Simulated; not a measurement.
# Y2C (P1): convergence with k mesh

Aim: find how far k mesh must go before the results for Y2C settle, at PBEsol. This setting moves, with any that are tied to it; all else stays.

Program: an electronic-structure code. These are calculated values, not measurements. Logs are shortened: lines on timing, memory, paths and dates and some standing lists are left out, and cuts for length are marked.

## (1) The cell of the first run

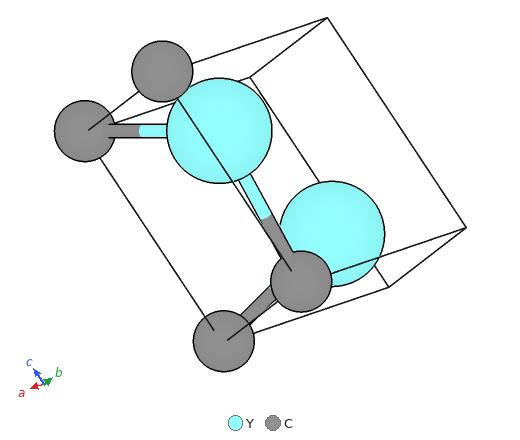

The structure, seen slightly off an axis (yttrium teal, carbon grey).

The cell isn't the ideal one: atoms moved at random, drawn with an rms of 0.05 Å.

## (2) With k mesh 3 × 3 × 3

File input.yaml:

```yaml
crystal:
  lattice:
    - [1.812415, 1.0463982881, 5.988]
    - [-1.812415, 1.0463982881, 5.988]
    - [0.0, -2.0927965763, 5.988]
  atoms:
    - { symbol: "Y", position: [0.751321, 0.743465, 0.735947] }
    - { symbol: "Y", position: [0.257358, 0.263164, 0.248436] }
    - { symbol: C, position: [-0.012957, 0.001033, 0.008601] }
hamiltonian:
  xc: pbesol
  pseudopotentials: { kind: paw, level: accurate }
kpoints:
  mp_grid: { grid: [3, 3, 3] }
scf:
  occupations: { method: gaussian, width: 0.1 }
output:
  forces: true
  stress: true
  eigenvalues: true
```

Potentials or basis: built-in PAW earlier set.

Run with:

```
> dft run input.yaml --threads 2 --pin off --max-ram 5632MiB --backend cpu --events-out ev --progress --plain --runs-dir out
```

It took 2.4 s on 2 threads of Arm Neoverse V2, shared host; peak memory 0.38 GiB.

What came out:

```
Free energy   : -7838.8393 eV
Pressure      : -3.8 GPa
Largest force : 1.093 eV/Å
```

## (3) With k mesh 4 × 4 × 4

input.yaml, as its differences from that of step 2:

```diff
@@ -13,3 +13,3 @@
 kpoints:
-  mp_grid: { grid: [3, 3, 3] }
+  mp_grid: { grid: [4, 4, 4] }
 scf:
```

Potentials or basis: built-in PAW earlier set.

Run with:

```
> dft run input.yaml --threads 2 --pin off --max-ram 5632MiB --backend cpu --events-out ev --progress --plain --runs-dir out
```

Wall time 3.8 s (2 threads of Arm Neoverse V2, shared host); peak memory 0.42 GiB.

Results:

```yaml
Free_energy: -7838.8551 eV
Pressure: -4.1 GPa
Largest_force: 1.121 eV/Å
Band_gap_on_the_k_mesh: none (metal or under the smearing width)
```

## (4) With k mesh 5 × 5 × 5

input.yaml, as its differences from that of step 3:

```diff
@@ -13,3 +13,3 @@
 kpoints:
-  mp_grid: { grid: [4, 4, 4] }
+  mp_grid: { grid: [5, 5, 5] }
 scf:
```

Run with:

```
> dft run input.yaml --threads 2 --pin off --max-ram 5632MiB --backend cpu --events-out ev --progress --plain --runs-dir out
```

Run time: 6.9 s. Hardware: 2 threads of Arm Neoverse V2, shared host; peak memory 0.48 GiB.

What came out:

```
Free energy            : -7838.8411 eV
Pressure               : -3.8 GPa
Largest force          : 1.039 eV/Å
Band gap on the k mesh : none (metal or under the smearing width)
```

## (5) With k mesh 6 × 6 × 6

input.yaml, as its differences from that of step 4:

```diff
@@ -13,3 +13,3 @@
 kpoints:
-  mp_grid: { grid: [5, 5, 5] }
+  mp_grid: { grid: [6, 6, 6] }
 scf:
```

Run with:

```
> dft run input.yaml --threads 2 --pin off --max-ram 5632MiB --backend cpu --events-out ev --progress --plain --runs-dir out
```

Wall time 14 s (2 threads of Arm Neoverse V2, shared host); peak memory 0.59 GiB.

What came out:

```
Free energy            : -7838.8431 eV
Pressure               : -3.5 GPa
Largest force          : 0.972 eV/Å
Band gap on the k mesh : none (metal or under the smearing width)
```

## (6) With k mesh 8 × 8 × 8

input.yaml, as its differences from that of step 5:

```diff
@@ -13,3 +13,3 @@
 kpoints:
-  mp_grid: { grid: [6, 6, 6] }
+  mp_grid: { grid: [8, 8, 8] }
 scf:
```

Potentials or basis: built-in PAW earlier set.

Run with:

```
> dft run input.yaml --threads 2 --pin off --max-ram 5632MiB --backend cpu --events-out ev --progress --plain --runs-dir out
```

Wall time 26 s (2 threads of Arm Neoverse V2, shared host); peak memory 0.93 GiB.

Results (log left out):

| Item | Value |
| --- | --- |
| Free energy | -7838.8385 eV |
| Pressure | -3.6 GPa |
| Largest force | 1.004 eV/Å |
| Band gap on the k mesh | none (metal or under the smearing width) |

## (7) With k mesh 10 × 10 × 10

input.yaml, as its differences from that of step 6:

```diff
@@ -13,3 +13,3 @@
 kpoints:
-  mp_grid: { grid: [8, 8, 8] }
+  mp_grid: { grid: [10, 10, 10] }
 scf:
```

Run with:

```
> dft run input.yaml --threads 2 --pin off --max-ram 5632MiB --backend cpu --events-out ev --progress --plain --runs-dir out
```

It took 51 s on 2 threads of Arm Neoverse V2, shared host; peak memory 1.5 GiB.

The run converged. Its results:

```yaml
Free_energy: -7838.8378 eV
Pressure: -3.6 GPa
Largest_force: 1.015 eV/Å
Band_gap_on_the_k_mesh: none (metal or under the smearing width)
```

## (8) With k mesh 12 × 12 × 12

input.yaml, as its differences from that of step 7:

```diff
@@ -13,3 +13,3 @@
 kpoints:
-  mp_grid: { grid: [10, 10, 10] }
+  mp_grid: { grid: [12, 12, 12] }
 scf:
```

Run with:

```
> dft run input.yaml --threads 2 --pin off --max-ram 5632MiB --backend cpu --events-out ev --progress --plain --runs-dir out
```

Run time: 88 s. Hardware: 2 threads of Arm Neoverse V2, shared host; peak memory 2.3 GiB.

Results (log left out):

- Free energy: -7838.8373 eV
- Pressure: -3.6 GPa
- Largest force: 1.015 eV/Å
- Band gap on the k mesh: none (metal or under the smearing width)

## (9) With k mesh 14 × 14 × 14

input.yaml, as its differences from that of step 8:

```diff
@@ -13,3 +13,3 @@
 kpoints:
-  mp_grid: { grid: [12, 12, 12] }
+  mp_grid: { grid: [14, 14, 14] }
 scf:
```

Potentials or basis: built-in PAW earlier set.

Run with:

```
> dft run input.yaml --threads 2 --pin off --max-ram 5632MiB --backend cpu --events-out ev --progress --plain --runs-dir out
```

Output:

```text
Warning: RAYON_NUM_THREADS=2 ignored (pool sized by the plan → 2); use --threads N
basis.fft_grid_basis auto: the FFT boxes are laid along the combinations [[1, 0, -1], [0, 1, -1], [0, 0, 1]] of the cell's own vectors, 3.625, 3.625 and 6.343 Å long. The dense box has 36×36×60 points. Along the cell's own vectors, as sized, it would have 60×60×60, 2.78 times as many. basis.fft_grid_basis: typed keeps the cell's own vectors: state it where this run's energies or levels are differenced outside the engine with another run's, or held beside a run that keeps those vectors.
Engine: dft, aarch64-unknown-linux-gnu
Pseudopotentials: kind: paw, level: accurate
Pseudopotential: Y, paw, valence charge 11, recommended cutoff 480 eV (high), Y.paw
Pseudopotential: C, paw, valence charge 4, recommended cutoff 800 eV (normal), C.paw#accurate
Functional definition: PBEsol
  exchange = pbesol_x
  correlation = pbesol_c
Crystal: 3 atoms, lattice volume = 68.138 Å³
Basis set: ecut = 800 eV, 3519 PW (Γ), FFT grids on a1−a3, a2−a3, a3, exchange–correlation on 72×72×120 points (8 copies of the dense FFT grid, shifted against one another)
Bands: 17, of which v1, the nominal top of the filled ones, is band 13 counted from 1 (12 counted from 0)
Symmetry: 1 space group operations
Space group: P1 (ITA 1), of the structure as read, at distance tolerance 4.1e-5 Å
k-points: 1376 of 2744 (time reversal used)
Non-local potential: Y, projectors of the file, l = 0: 2, l = 1: 2, l = 2: 2, l = 3: 1
Non-local potential: C, projectors of the file, l = 0: 2, l = 1: 2, l = 2: 2, l = 3: 1, l = 4: 1
PAW form: soft (Blöchl's): semilocal exchange-correlation on the pseudo side does not see the compensation charge
PAW frozen core: Y, as the file was generated: its core relaxes under this functional
PAW frozen core: C, regenerated for the run's functional, and the local potential with it (the file was generated under x = pbe(κ = 0.804, μ = 0.2195149727645171), c = pbe(β = 0.06672455060314922))
PAW one-centre angular grid: Y, 590 points (default); XC on 64 Gauss nodes
PAW one-centre angular grid: C, 194 points (default); XC on 64 Gauss nodes
Initial density: superposition of atomic densities (chi_scale 0.1, normalization cell, long waves kept (reshape's long-wave potential 0.07 eV rms))
Initial wavefunctions: pseudopotential atomic-orbital guess
Functional: x = pbesol(κ = 0.804, μ = 0.12345679012345678), c = pbesol(β = 0.046)
SCF iter   1: F=—  HF=-7839.717020 eV  |F-HF|=—  |Δ(HF+E_count)|=         —  Δρ=5.01e-2  dr2=4.60e0  ethr=3.10e-3  ⟨swp⟩=5.9  Hψ=120002  notcnv=0
preconditioner: auto → Kerker (q_TF=auto, 2.324 Å⁻¹)  [metal: Δε(μ)=0.001 eV  Ē_g=5.772 eV  σ=0.100 eV  W_gap=0.00  n_scr=16 (ndim 8)  ℏωp=14.2 eV  f_vac=0.000  D(μ)=3.02/eV (n_scr^D=28)]
[... 12 lines left out ...]
Internal energy: -7838.821055 eV  (E = F + TS)
E sigma→0 (E₀):  -7838.829136 eV
Entropy (-TS):   -0.016164 eV (-5.388 meV/atom)
Fermi energy:    9.676216 eV
--- Per-component energies (eV) ---
  E_band       = -207.483533
  E_kinetic    = 796.498286
  E_local      = -1759.929657  (includes V_loc(G=0)·N_el)
  E_nonlocal   = 426.882127
  E_hartree    = 423.180068
  E_xc         = -562.195652
  E_vxc        = -527.214848  (∫ρ·V_xc dr)
  E_paw        = -5444.605438  (= ΣΔE_a, less E_core_relax)
  E_vpaw       = 9.919004  (= ΣTr[D̂ρ^β], less what the cores' own moments, if any, meet on the grid)
  E_core_relax = -0.007578  (the energy of the cores' relaxation)
  E_aug_tail   = 0.000053  (compensation charges beyond the density's cutoff)
  E_ewald      = -1718.664479
  E_core_change = 0.021216  (= ΣΔE_core)
  E_smearing   = -0.016164  (= −TS)
  E_closure    = 0.000000  (closes the sum)
  Σ components = -7838.837218   (vs F -7838.837218, Δ=0.00e0)
--- Forces (eV/Å), atoms counted from 1 ---
  atom   1  Y     -0.07396314    -0.06634011    -1.00837682
  atom   2  Y      0.01289362    -0.07605103     0.91367084
  atom   3  C      0.06106845     0.14238898     0.09470486
  max |Σ_I F_I| component: 2.15e-6 eV/Å
--- Stress (GPa, compression-positive) ---
       -3.764640      -0.014824      -0.197583
       -0.014824      -3.862964       0.025503
       -0.197583       0.025503      -3.299169
  P = ⅓ Tr σ = -3.6423 GPa (-36.423 kbar)
--- Band table (eV; the first three rows and the last of 1376) ---
  k-point 0: bands = ["-32.2148", "-32.1182", "-12.5711", "-12.0738", "-12.0637", "-11.9779", "-11.9700", "-11.9661", "0.6379", "6.4475", "7.7899", "8.5765", "8.5966", "11.8413", "11.8472", "11.9004", "13.5060"]
  k-point 1: bands = ["-32.2122", "-32.1167", "-12.5614", "-12.0900", "-12.0767", "-12.0007", "-11.9745", "-11.9686", "0.6830", "6.5382", "7.6207", "8.6042", "8.7369", "11.6649", "11.9112", "11.9538", "12.9635"]
  k-point 2: bands = ["-32.2049", "-32.1126", "-12.5340", "-12.1539", "-12.0930", "-12.0633", "-11.9877", "-11.9775", "0.8042", "6.7950", "7.3469", "8.6538", "8.9337", "11.2453", "12.0854", "12.0962", "12.2899"]
  k-point 1375: bands = ["-32.2063", "-32.1268", "-12.4175", "-12.1366", "-12.0648", "-12.0525", "-11.9894", "-11.9779", "0.7865", "5.7733", "8.6572", "8.6738", "9.2642", "10.5496", "12.0600", "12.0799", "13.4197"]
```

Wall time 2.3 min (2 threads of Arm Neoverse V2, shared host); peak memory 3.4 GiB.

What came out:

* Free energy: -7838.8372 eV
* Pressure: -3.6 GPa
* Largest force: 1.013 eV/Å
* Band gap on the k mesh: none (metal or under the smearing width)

## (10) The series at a glance

```csv
k mesh,"energy less the tightest run, at zero smearing (meV/atom)",pressure (GPa),largest force (eV/Å),SCF cycles,CPU time (s),peak memory (GiB)
3 × 3 × 3,-0.06,-3.84,1.093,10,4.5,0.38
4 × 4 × 4,-4.75,-4.09,1.121,8,7.4,0.42
5 × 5 × 5,-1.15,-3.83,1.039,8,14,0.48
6 × 6 × 6,-2.41,-3.48,0.972,10,27,0.59
8 × 8 × 8,-0.69,-3.62,1.004,7,52,0.93
10 × 10 × 10,-0.47,-3.64,1.015,8,100,1.5
12 × 12 × 12,-0.08,-3.64,1.015,7,170,2.3
14 × 14 × 14,0.00,-3.64,1.013,8,280,3.4
```

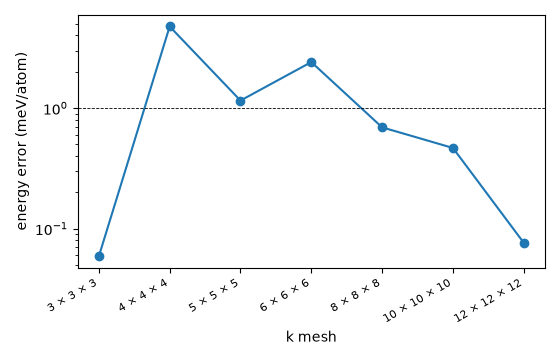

Size of the energy error against the tightest run, which is left out; errors under 0.01 meV/atom are drawn at 0.01, and the dashed line marks 1 meV/atom.

Against the tightest run, the energy stays within 1 meV/atom from 8 × 8 × 8 on; the pressure stays within 0.1 GPa from 8 × 8 × 8 on; the largest force stays within 0.005 eV/Å from 10 × 10 × 10 on. Meshes of other sizes hit other points, so gaps and Fermi surfaces needn't settle smoothly. The tightest run that finished is the yardstick and may itself not be fully converged.

Caveats: the PAW data sets come from PBE, with cores solved anew for the run's functional, which leaves a small shift of forces and pressure.
